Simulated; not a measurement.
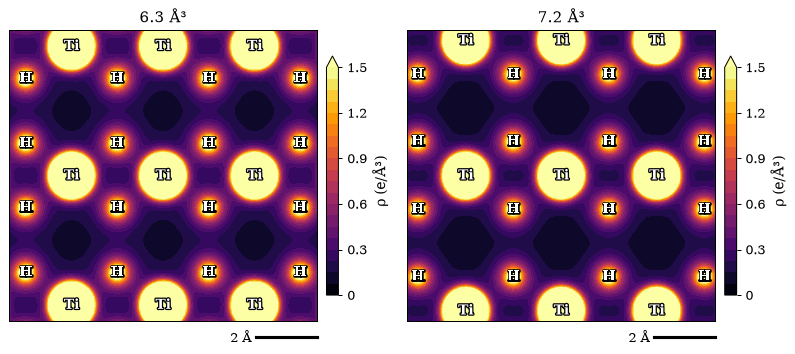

TiH$_{2}$. The valence pseudo-density of cells scaled evenly to different volumes (given per atom above each panel), on the (101̄) plane of each (indices in the axes of the cell below), at one length scale and on one colour scale.

Computed without spin polarisation.

These are results of an electronic-structure code, DFT PBE, scalar-relativistic, plane waves, PAW, not measurements.

The density is the valence pseudo-density of a PAW calculation; it isn't the true density close to the nuclei.

The largest cell:

```xyz
3
Lattice="0.0000 2.2114 2.2114 2.2114 0.0000 2.2114 2.2114 2.2114 0.0000" Properties=species:S:1:pos:R:3 pbc="T T T"
Ti    0.0000    0.0000    0.0000
H     1.1057    1.1057    1.1057
H     3.3171    3.3171    3.3171
```

| volume (Å³/atom) | Ti–H contact in the plane (Å) | ρ at its midpoint (e/Å³) | pressure (GPa) | 
| --- | --- | --- | --- |
| 6.34 | 1.835 | 0.582 | 23.1 | 
| 6.78 | 1.876 | ? | ? | 
| 7.21 | 1.915 | 0.462 | 0.0 | 

> Estimate the missing row, and compare with the calculation.

Over the known rows ln ρ falls by 2.89 per Å of Ti–H distance (the line through the two), which gives 0.517 e/Å³ at 1.876 Å; the calculation gives 0.514 e/Å³. For the pressure, a straight line in volume between the neighbouring rows gives 11.4 GPa; the calculation gives 9.8, lower because pressure rises ever faster on compression.

Time and hardware: 3 timed runs behind this (PBE single point; inputs of 3 atoms) took 2.8 to 21 s of wall time each, on one thread of Arm Neoverse V1. Launch command: `dft run input.yaml --threads 1 --pin off --max-ram 2560MiB --backend cpu --events-out ev --progress --plain --runs-dir out`. The hosts were shared, so the times are rough. The program was a development build.
